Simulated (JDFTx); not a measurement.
## PbF2: geometry relaxation (part 2 of 2)

The same run, continued: PbF2 (Fm-3m, 3 atoms in the cell); Kohn-Sham DFT of a periodic cell, r2SCAN, SG15-PBE-1.2, no spin polarisation (JDFTx 1.7.0 (patched build)); cutoff 1360.57 eV, 5×5×5 k-mesh, fermi-dirac of 0.05 eV. The structure derives from an entry of the Crystallography Open Database.

Geometry of the input (Å; fractional positions):
```
0.0000  2.9637  2.9637
2.9637  0.0000  2.9637
2.9637  2.9637  0.0000
Pb 0.0000  0.0000  0.0000
F  0.7500  0.7500  0.7500
F  0.2500  0.2500  0.2500
```

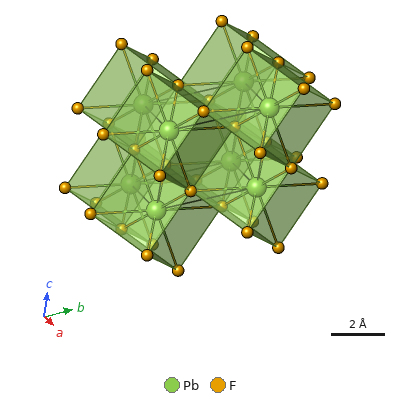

Figure 1. The geometry at step 2 of the log (polyhedral view of the cell of the calculation, seen slightly off an axis; polyhedra are completed across the faces of the cell).

## What the program printed, continued
```
-------- Electronic minimization -----------
Will mix electronic and kinetic density at each iteration.
	FillingsUpdate:  mu: +0.243160950  nElectrons: 28.000000
	FillingsUpdate:  mu: +0.246252373  nElectrons: 28.000000
SCF: Cycle:  0   F: -104.031605593298664   dF: -4.690e-05   |Residual|: 5.668e-02   |deigs|: 1.982e-05
	FillingsUpdate:  mu: +0.244628331  nElectrons: 28.000000
SCF: Cycle:  1   F: -104.031657706790952   dF: -5.211e-05   |Residual|: 1.228e-02   |deigs|: 1.249e-03
	FillingsUpdate:  mu: +0.244655110  nElectrons: 28.000000
SCF: Cycle:  2   F: -104.031662862950270   dF: -5.156e-06   |Residual|: 4.944e-03   |deigs|: 4.191e-04
	FillingsUpdate:  mu: +0.244575175  nElectrons: 28.000000
SCF: Cycle:  3   F: -104.031663427143712   dF: -5.642e-07   |Residual|: 1.136e-03   |deigs|: 2.020e-04
	FillingsUpdate:  mu: +0.244572038  nElectrons: 28.000000
SCF: Cycle:  4   F: -104.031663479094746   dF: -5.195e-08   |Residual|: 2.890e-04   |deigs|: 3.702e-05
	FillingsUpdate:  mu: +0.244560034  nElectrons: 28.000000
SCF: Cycle:  5   F: -104.031663490792312   dF: -1.170e-08   |Residual|: 3.181e-04   |deigs|: 1.726e-05
	FillingsUpdate:  mu: +0.244563377  nElectrons: 28.000000
SCF: Cycle:  6   F: -104.031663492479481   dF: -1.687e-09   |Residual|: 8.728e-05   |deigs|: 1.258e-05
	FillingsUpdate:  mu: +0.244562423  nElectrons: 28.000000
SCF: Cycle:  7   F: -104.031663492789193   dF: -3.097e-10   |Residual|: 2.447e-05   |deigs|: 5.371e-06
	FillingsUpdate:  mu: +0.244561985  nElectrons: 28.000000
SCF: Cycle:  8   F: -104.031663492829637   dF: -4.044e-11   |Residual|: 2.442e-05   |deigs|: 4.202e-06
SCF: Converged (|Delta E|<1.000000e-09 for 2 iters).

Setting wave functions to eigenvectors of Hamiltonian
# Lattice vectors:
R =
[            0      5.59371      5.59371  ]
[      5.59371            0      5.59371  ]
[      5.59371      5.59371            0  ]
unit cell volume = 350.05

# Strain tensor in Cartesian coordinates:
[  -0.00121295            0            0  ]
[            0  -0.00121295            0  ]
[            0            0  -0.00121295  ]

# Stress tensor in Cartesian coordinates [Eh/a0^3]:
[  4.83263e-05            0            0  ]
[            0  4.83263e-05            0  ]
[            0            0  4.83263e-05  ]

# Ionic positions in lattice coordinates:
ion Pb  -0.000000000000000  -0.000000000000000   0.000000000000000 1
ion F   0.750000000000000   0.750000000000000   0.750000000000000 1
ion F   0.250000000000000   0.250000000000000   0.250000000000000 1

# Forces in Cartesian coordinates:
force Pb  -0.000000000000000   0.000000000000000   0.000000000000000 1
force F  -0.000000000000000  -0.000000000000000   0.000000000000000 1
force F   0.000000000000000  -0.000000000000000   0.000000000000000 1

# Energy components:
   Eewald =      -79.0665478051979136
       EH =       26.5211332400344055
     Eloc =      -69.4164316015134943
      Enl =      -25.3991952931466223
      Exc =      -16.0224488851364697
       KE =       59.3518268521304790
-------------------------------------
     Etot =     -104.0316634928296367
       TS =        0.0000000000000011
-------------------------------------
        F =     -104.0316634928296367

LatticeMinimize: Iter:   1  F: -104.031663492829637  |grad|_K:  4.152e-03  alpha:  3.000e+00  linmin: -1.000e+00

-------- Electronic minimization -----------
Will mix electronic and kinetic density at each iteration.
	FillingsUpdate:  mu: +0.244561985  nElectrons: 28.000000
	FillingsUpdate:  mu: +0.268507983  nElectrons: 28.000000
SCF: Cycle:  0   F: -104.028357613567039   dF: -2.869e-03   |Residual|: 4.406e-01   |deigs|: 2.798e-04
	FillingsUpdate:  mu: +0.256228536  nElectrons: 28.000000
SCF: Cycle:  1   F: -104.031509619262778   dF: -3.152e-03   |Residual|: 8.945e-02   |deigs|: 9.565e-03
	FillingsUpdate:  mu: +0.256458437  nElectrons: 28.000000
[... 6 further cycles ...]
SCF: Cycle:  8   F: -104.031820162936739   dF: -7.185e-10   |Residual|: 1.081e-04   |deigs|: 4.378e-06
	FillingsUpdate:  mu: +0.255597664  nElectrons: 28.000000
SCF: Cycle:  9   F: -104.031820163190346   dF: -2.536e-10   |Residual|: 2.622e-05   |deigs|: 4.300e-06
SCF: Converged (|Delta E|<1.000000e-09 for 2 iters).

Setting wave functions to eigenvectors of Hamiltonian
# Lattice vectors:
R =
[            0      5.55876      5.55876  ]
[      5.55876            0      5.55876  ]
[      5.55876      5.55876            0  ]
unit cell volume = 343.529

# Strain tensor in Cartesian coordinates:
[  -0.00745461            0            0  ]
[            0  -0.00745461            0  ]
[            0            0  -0.00745461  ]

# Stress tensor in Cartesian coordinates [Eh/a0^3]:
[  -1.0875e-06            0            0  ]
[            0  -1.0875e-06            0  ]
[            0            0  -1.0875e-06  ]

# Ionic positions in lattice coordinates:
ion Pb  -0.000000000000000   0.000000000000000   0.000000000000000 1
ion F   0.750000000000000   0.750000000000000   0.750000000000000 1
ion F   0.250000000000000   0.250000000000000   0.250000000000000 1

# Forces in Cartesian coordinates:
force Pb  -0.000000000000000   0.000000000000000  -0.000000000000000 1
force F   0.000000000000000  -0.000000000000000   0.000000000000000 1
force F  -0.000000000000000   0.000000000000000  -0.000000000000000 1

# Energy components:
   Eewald =      -79.5637606823324433
       EH =       26.2622225931894668
     Eloc =      -68.6768670434245934
      Enl =      -25.4019588674875081
      Exc =      -16.0339249944213087
       KE =       59.3824688312860332
-------------------------------------
     Etot =     -104.0318201631903463
       TS =        0.0000000000000011
-------------------------------------
        F =     -104.0318201631903463

LatticeMinimize: Iter:   2  F: -104.031820163190346  |grad|_K:  9.170e-05  alpha:  1.000e+00  linmin:  1.000e+00

-------- Electronic minimization -----------
Will mix electronic and kinetic density at each iteration.
	FillingsUpdate:  mu: +0.255597664  nElectrons: 28.000000
	FillingsUpdate:  mu: +0.255096547  nElectrons: 28.000000
SCF: Cycle:  0   F: -104.031818598865996   dF: -1.056e-06   |Residual|: 8.920e-03   |deigs|: 4.416e-06
	FillingsUpdate:  mu: +0.255356748  nElectrons: 28.000000
SCF: Cycle:  1   F: -104.031820071048941   dF: -1.472e-06   |Residual|: 2.147e-03   |deigs|: 2.007e-04
	FillingsUpdate:  mu: +0.255359194  nElectrons: 28.000000
[... 3 further cycles ...]
SCF: Cycle:  5   F: -104.031820240075547   dF: -4.316e-10   |Residual|: 6.708e-05   |deigs|: 4.760e-06
	FillingsUpdate:  mu: +0.255365939  nElectrons: 28.000000
SCF: Cycle:  6   F: -104.031820240152001   dF: -7.645e-11   |Residual|: 1.412e-05   |deigs|: 4.443e-06
SCF: Converged (|Delta E|<1.000000e-09 for 2 iters).

Setting wave functions to eigenvectors of Hamiltonian
# Lattice vectors:
R =
[            0      5.55948      5.55948  ]
[      5.55948            0      5.55948  ]
[      5.55948      5.55948            0  ]
unit cell volume = 343.662

# Strain tensor in Cartesian coordinates:
[  -0.00732565            0            0  ]
[            0  -0.00732565            0  ]
[            0            0  -0.00732565  ]

# Stress tensor in Cartesian coordinates [Eh/a0^3]:
[ -4.27571e-08            0            0  ]
[            0 -4.27571e-08            0  ]
[            0            0 -4.27571e-08  ]

# Ionic positions in lattice coordinates:
ion Pb  -0.000000000000000   0.000000000000000   0.000000000000000 1
ion F   0.750000000000000   0.750000000000000   0.750000000000000 1
ion F   0.250000000000000   0.250000000000000   0.250000000000000 1

# Forces in Cartesian coordinates:
force Pb  -0.000000000000000  -0.000000000000000  -0.000000000000000 1
force F   0.000000000000000  -0.000000000000000   0.000000000000000 1
force F   0.000000000000000   0.000000000000000  -0.000000000000000 1

# Energy components:
   Eewald =      -79.5534244724101285
       EH =       26.2675775635585325
     Eloc =      -68.6922092014202406
      Enl =      -25.4019047577627930
      Exc =      -16.0336822116283066
       KE =       59.3818228395109244
-------------------------------------
     Etot =     -104.0318202401520011
       TS =        0.0000000000000011
-------------------------------------
        F =     -104.0318202401520011

LatticeMinimize: Iter:   3  F: -104.031820240152001  |grad|_K:  3.607e-06  alpha:  1.000e+00  linmin: -1.000e+00

-------- Electronic minimization -----------
Will mix electronic and kinetic density at each iteration.
	FillingsUpdate:  mu: +0.255365939  nElectrons: 28.000000
	FillingsUpdate:  mu: +0.255346530  nElectrons: 28.000000
SCF: Cycle:  0   F: -104.031820238609924   dF: -2.196e-09   |Residual|: 1.514e-04   |deigs|: 3.642e-06
	FillingsUpdate:  mu: +0.255351249  nElectrons: 28.000000
SCF: Cycle:  1   F: -104.031820239502196   dF: -8.923e-10   |Residual|: 2.185e-04   |deigs|: 5.557e-06
	FillingsUpdate:  mu: +0.255350850  nElectrons: 28.000000
SCF: Cycle:  2   F: -104.031820239529168   dF: -2.697e-11   |Residual|: 2.366e-04   |deigs|: 3.979e-06
SCF: Converged (|Delta E|<1.000000e-09 for 2 iters).

Setting wave functions to eigenvectors of Hamiltonian
LatticeMinimize: 	Wolfe criterion not satisfied: alpha: 1  (E-E0)/|gdotd0|: 2.8136  gdotd/gdotd0: -13.6101 (taking cubic step)

-------- Electronic minimization -----------
Will mix electronic and kinetic density at each iteration.
	FillingsUpdate:  mu: +0.255350850  nElectrons: 28.000000
	FillingsUpdate:  mu: +0.255376457  nElectrons: 28.000000
SCF: Cycle:  0   F: -104.031820237063684   dF: -4.230e-10   |Residual|: 1.408e-04   |deigs|: 3.416e-06
	FillingsUpdate:  mu: +0.255369706  nElectrons: 28.000000
SCF: Cycle:  1   F: -104.031820239170870   dF: -2.107e-09   |Residual|: 2.454e-04   |deigs|: 2.219e-05
	FillingsUpdate:  mu: +0.255374747  nElectrons: 28.000000
[... 2 further cycles ...]
SCF: Cycle:  4   F: -104.031820240139496   dF: -6.163e-10   |Residual|: 6.406e-05   |deigs|: 6.217e-06
	FillingsUpdate:  mu: +0.255362219  nElectrons: 28.000000
SCF: Cycle:  5   F: -104.031820240222856   dF: -8.336e-11   |Residual|: 6.049e-06   |deigs|: 4.728e-06
SCF: Converged (|Delta E|<1.000000e-09 for 2 iters).

Setting wave functions to eigenvectors of Hamiltonian
# Lattice vectors:
R =
[            0      5.55949      5.55949  ]
[      5.55949            0      5.55949  ]
[      5.55949      5.55949            0  ]
unit cell volume = 343.665

# Strain tensor in Cartesian coordinates:
[  -0.00732357            0            0  ]
[            0  -0.00732357            0  ]
[            0            0  -0.00732357  ]

# Stress tensor in Cartesian coordinates [Eh/a0^3]:
[ -1.27771e-08            0            0  ]
[            0 -1.27771e-08            0  ]
[            0            0 -1.27771e-08  ]

# Ionic positions in lattice coordinates:
ion Pb  -0.000000000000000   0.000000000000000   0.000000000000000 1
ion F   0.750000000000000   0.750000000000000   0.750000000000000 1
ion F   0.250000000000000   0.250000000000000   0.250000000000000 1

# Forces in Cartesian coordinates:
force Pb   0.000000000000000  -0.000000000000000  -0.000000000000000 1
force F   0.000000000000000  -0.000000000000000   0.000000000000000 1
force F  -0.000000000000000   0.000000000000000   0.000000000000000 1

# Energy components:
   Eewald =      -79.5532578695550114
       EH =       26.2676506618505989
     Eloc =      -68.6924330134723959
      Enl =      -25.4018885810422255
      Exc =      -16.0336759919562901
       KE =       59.3817845539524924
-------------------------------------
     Etot =     -104.0318202402228565
       TS =        0.0000000000000011
-------------------------------------
        F =     -104.0318202402228565

LatticeMinimize: Iter:   4  F: -104.031820240222856  |grad|_K:  1.078e-06  alpha:  4.170e-01  linmin: -1.000e+00
LatticeMinimize: Converged (|Delta F|<1.000000e-06 for 2 iters).

Dumping 'run.eigStats' ...
	eMin: -0.623789 at state 0 ( [ +0.000000 +0.000000 +0.000000 ] spin 0 )
	HOMO: +0.197830 at state 5 ( [ +0.000000 +0.200000 -0.400000 ] spin 0 )
	mu  : +0.255362
	LUMO: +0.385734 at state 7 ( [ +0.000000 +0.400000 +0.400000 ] spin 0 )
	eMax: +0.883740 at state 0 ( [ +0.000000 +0.000000 +0.000000 ] spin 0 )
	HOMO-LUMO gap: +0.187904
	Optical gap  : +0.197207 at state 7 ( [ +0.000000 +0.400000 +0.400000 ] spin 0 )
Done!
```

## Trajectory as extended XYZ (Å, eV, eV/Å), 5 frames, from step=0 to step=4
```
3
Lattice="0.0000 2.9637 2.9637 2.9637 0.0000 2.9637 2.9637 2.9637 0.0000" Properties=species:S:1:pos:R:3:forces:R:3 step=0 energy=-2830.84394
Pb    0.0000    0.0000    0.0000    0.0000   0.0000   0.0000
F     4.4455    4.4455    4.4455    0.0000   0.0000   0.0000
F     1.4818    1.4818    1.4818    0.0000   0.0000   0.0000
3
Lattice="0.0000 2.9601 2.9601 2.9601 0.0000 2.9601 2.9601 2.9601 0.0000" Properties=species:S:1:pos:R:3:forces:R:3 step=1 energy=-2830.84578
Pb    0.0000    0.0000    0.0000    0.0000   0.0000   0.0000
F     4.4401    4.4401    4.4401    0.0000   0.0000   0.0000
F     1.4800    1.4800    1.4800    0.0000   0.0000   0.0000
3
Lattice="0.0000 2.9416 2.9416 2.9416 0.0000 2.9416 2.9416 2.9416 0.0000" Properties=species:S:1:pos:R:3:forces:R:3 step=2 energy=-2830.85004
Pb    0.0000    0.0000    0.0000    0.0000   0.0000   0.0000
F     4.4124    4.4124    4.4124    0.0000   0.0000   0.0000
F     1.4708    1.4708    1.4708    0.0000   0.0000   0.0000
3
Lattice="0.0000 2.9420 2.9420 2.9420 0.0000 2.9420 2.9420 2.9420 0.0000" Properties=species:S:1:pos:R:3:forces:R:3 step=3 energy=-2830.85004
Pb    0.0000    0.0000    0.0000    0.0000   0.0000   0.0000
F     4.4129    4.4129    4.4129    0.0000   0.0000   0.0000
F     1.4710    1.4710    1.4710    0.0000   0.0000   0.0000
3
Lattice="0.0000 2.9420 2.9420 2.9420 0.0000 2.9420 2.9420 2.9420 0.0000" Properties=species:S:1:pos:R:3:forces:R:3 step=4 energy=-2830.85004
Pb    0.0000    0.0000    0.0000    0.0000   0.0000   0.0000
F     4.4129    4.4129    4.4129    0.0000   0.0000   0.0000
F     1.4710    1.4710    1.4710    0.0000   0.0000   0.0000
```

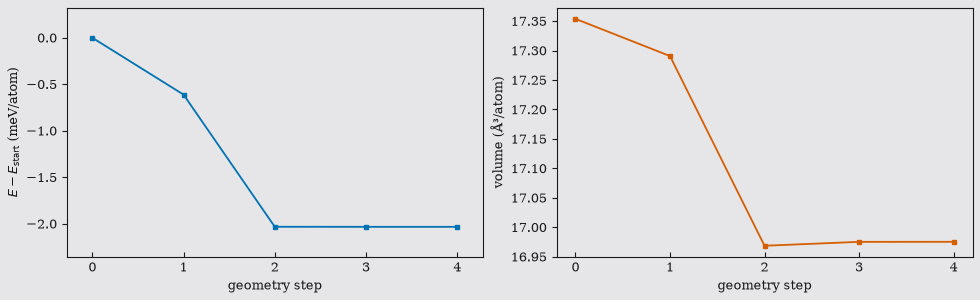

Figure 2. Progress of the relaxation, step by step (steps are counted from 0).

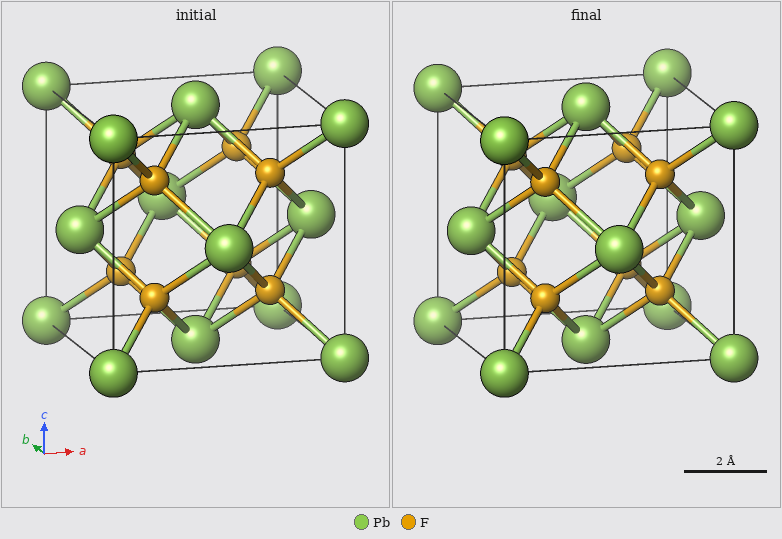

Figure 3. Before (left) and after (right) the relaxation, at one scale (ball-and-stick view of the cell 4 times as large as that of the calculation, set on its symmetry axes, seen slightly off an axis). No atom moves by more than 0.005 Å relative to the cell. The volume changes by −2.2 %, with a = b = c 5.927 → 5.884 Å (−0.7 %). Among the contacts that change: Pb1–F2 2.567 → 2.548 Å. The space group stays Fm-3m (No. 225). After 4 geometry steps the energy has fallen by 2.0 meV per atom. All forces vanish by symmetry, so only the cell relaxes. (Atoms are counted from 1 in the order of the input.)

Launch command: `jdftx -c 2 -i PbF2.in -o PbF2.out`.
